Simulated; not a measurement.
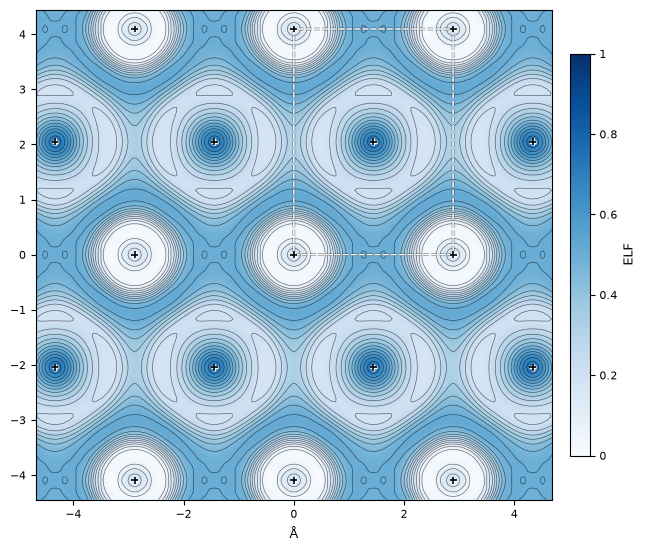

The electron localisation function on a plane through atoms (crosses mark nuclei in the plane).

Computed with DFT PBE, scalar-relativistic, plane waves, PAW.

Candidates:
A. Ta, a = 3.52 Å, b = 3.52 Å, c = 3.07 Å, α = 90.00°, β = 90.00°, γ = 90.00°. Space group I4/mmm; a structure from a database of computed crystals, not necessarily the ambient phase; changed on purpose from its base cell (biaxial strain in the a-b plane, c and atoms relaxed: +6.0 %); computed pressure about −5 GPa in this cell.
B. AlNi, a = 2.89 Å, b = 2.89 Å, c = 2.90 Å, α = 90.00°, β = 90.00°, γ = 90.00°. Space group P4/mmm; a structure from a database of computed crystals, not necessarily the ambient phase; computed without spin polarisation.
C. TaAs2, a = 9.44 Å, b = 3.42 Å, c = 7.84 Å, α = 90.00°, β = 119.71°, γ = 90.00°. Space group C2/m; a structure from a database of computed crystals, not necessarily the ambient phase.

Q: Which system is this?

A: Candidate B: AlNi on the (101) plane of the standardised cell, which holds Al and Ni. Al–Ni (2.51 Å): the ELF is about 0.40 at the midpoint.

Wall time of the runs: PBE single point (6 atoms), 33 s on one thread of AMD EPYC 9R45 (Zen 5); PBE cell relaxation (2 runs, 2 atoms), 78 to 80 s each on one thread of Arm Neoverse V2. The times give a sense of scale, and aren't a controlled comparison. The hosts were shared, so the times are rough. The program was a development build.
